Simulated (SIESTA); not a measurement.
# A series of single points on PtS

System: PtS (P4₂/mmc, 4 atoms in the cell).
Method: Kohn-Sham DFT of a periodic cell, PBEsol, PseudoDojo 0.4 standard, converted to PSML, no spin polarisation (SIESTA 5.4.2).

The 7 runs differ only in the geometry, by an even scaling of the cell at fixed fractional positions. The structure derives from a Materials Project entry.

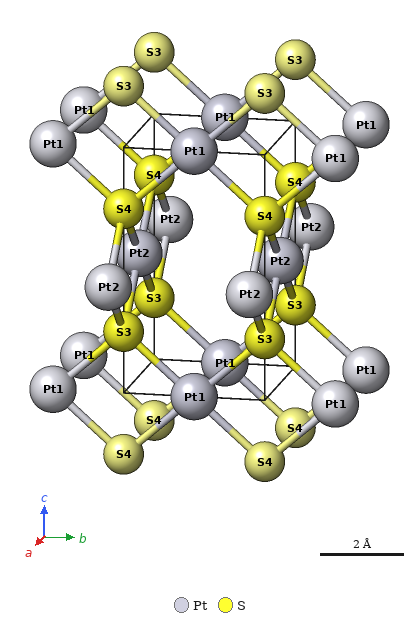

Figure 1. The structure of run 4 (ball-and-stick view of the cell of the calculation, seen slightly off an axis; neighbours outside the cell are drawn fainter; atoms are numbered from 1 in the order of the input). An atom can appear more than once, as a periodic image.

### Input of run 4
```
SystemName                      PtS
SystemLabel                     PtS
NumberOfSpecies                 2
NumberOfAtoms                   4
%block ChemicalSpeciesLabel
  1  78 Pt
  2  16 S
%endblock ChemicalSpeciesLabel

LatticeConstant                 1.0 Ang
%block LatticeVectors
     3.4944617300     0.0000000000     0.0000000000
     0.0000000000     3.4944617300     0.0000000000
     0.0000000000     0.0000000000     6.1162938900
%endblock LatticeVectors
AtomicCoordinatesFormat         Fractional
%block AtomicCoordinatesAndAtomicSpecies
     0.0000000000     0.5000000000     0.0000000000  1  Pt
     0.5000000000     0.0000000000     0.5000000000  1  Pt
     0.0000000000     0.0000000000     0.2500000000  2  S
     0.0000000000     0.0000000000     0.7500000000  2  S
%endblock AtomicCoordinatesAndAtomicSpecies

%block kgrid.MonkhorstPack
    8   0   0  0.0
    0   8   0  0.0
    0   0   5  0.0
%endblock kgrid.MonkhorstPack
XC.Functional                   GGA
XC.Authors                      PBEsol
PAO.BasisSize                   DZP
PAO.EnergyShift                 0.003 Ry
Mesh.Cutoff                     800 Ry
OccupationFunction              FD
ElectronicTemperature           0.05 eV
MaxSCFIterations                120
SCF.MustConverge                false
SCF.Mixer.Method                Pulay
SCF.Mixer.Weight                0.25
SCF.Mixer.History               8
SCF.DM.Tolerance                5.0e-05
SCF.H.Tolerance                 1.0e-03 eV
WriteForces                     true
Charge.Mulliken                 end
%block PAO.Basis
  Pt 5
  n=5 0 2
    2.732 0.000
  n=6 0 2
    7.268 0.000
  n=5 1 2
    3.260 0.000
  n=6 1 1
    7.268
  n=5 2 2
    5.669 0.000
%endblock PAO.Basis
```

Command:
```bash
siesta PtS.fdf > PtS.out 2>&1
```

Run 2 differs from it as follows:
```diff
-     3.4944617300     0.0000000000     0.0000000000
-     0.0000000000     3.4944617300     0.0000000000
-     0.0000000000     0.0000000000     6.1162938900
+     3.4472334847     0.0000000000     0.0000000000
+     0.0000000000     3.4472334847     0.0000000000
+     0.0000000000     0.0000000000     6.0336311367
```

### Results, with one run withheld

```csv
run,volume per atom (Å³),"free energy per atom, from the lowest run given (meV)",pressure (GPa),gap on the mesh (eV)
1,17.552,29.28,9.98,0.51
2,17.925,?,?,?
3,18.298,1.53,2.26,0.29
4,18.672,0.00,−0.86,0.19
5,19.045,5.39,−3.70,0.00
6,19.419,16.97,−6.16,0.00
7,19.792,34.01,−8.38,0.00
```

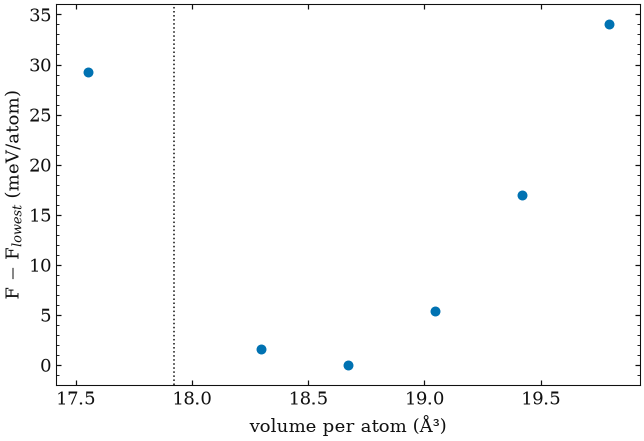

Figure 2. Free energy per atom of the runs given; the dotted line marks run 2.

Estimate the energy of run 2 from the others.

A cubic polynomial in V^(−2/3) (the Birch–Murnaghan form), fitted to the 6 runs given, misses them by at most 0.02 meV per atom. With x = V^(−2/3) − 0.14158 Å⁻², it reads F = 0.77745 − 2074.9 x + 9.739e+05 x² + 3.7102e+06 x³ (meV per atom). At run 2 it gives 10.97 meV per atom, and the run itself gives 10.88. The slope of the fit gives a pressure −dF/dV of 5.88 GPa there, and the run prints 5.89 GPa. The fit has its minimum at 18.563 Å³ per atom, where V d²F/dV² gives 154 GPa. Cell shape and fractional positions are held, so this is the stiffness under even scaling; the relaxed bulk modulus wasn't computed. The gap on the mesh lies between 0.00 eV (run 5) and 0.51 eV (run 1); run 2 has 0.40 eV. These are gaps of this functional on this mesh, which can miss the band edges; they aren't the measured gap.

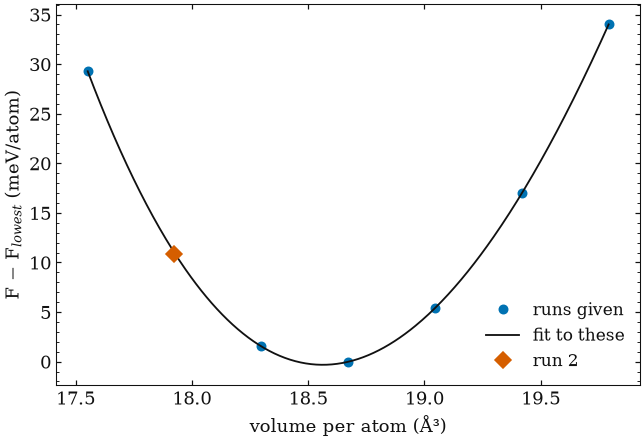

Figure 3. The fit and the withheld run.

### Some lines of the output (run 2)
```
[...]
outcell: Cell volume (Ang**3)        :     71.7002
stepf: Fermi-Dirac step function
siesta: Etot    =     -7696.422611
siesta: FreeEng =     -7696.425554
        iscf     Eharris(eV)        E_KS(eV)     FreeEng(eV)     dDmax    Ef(eV) dHmax(eV)
siesta: E_KS(eV) =            -7704.6846
siesta: E_KS - E_eggbox =     -7704.6846
siesta: Etot    =     -7704.684623
siesta: FreeEng =     -7704.684829
siesta:         Fermi =      -3.988093
siesta: Cell volume =         71.700165 Ang**3
    Orbital volume contribution        =           2.980104 eV
```

Notes: Points of doubt noted for this run: mulliken charges of long orbitals. Spin–orbit coupling is left out, which matters for Pt. With a small basis of atomic orbitals these values can differ much from converged plane-wave results.

Timing: 7 timed runs behind this (PBEsol single point; inputs of 4 atoms) needed 55 to 65 s of wall time each (median 61 s), on one thread of Arm Neoverse V1. The hosts were shared with other jobs.
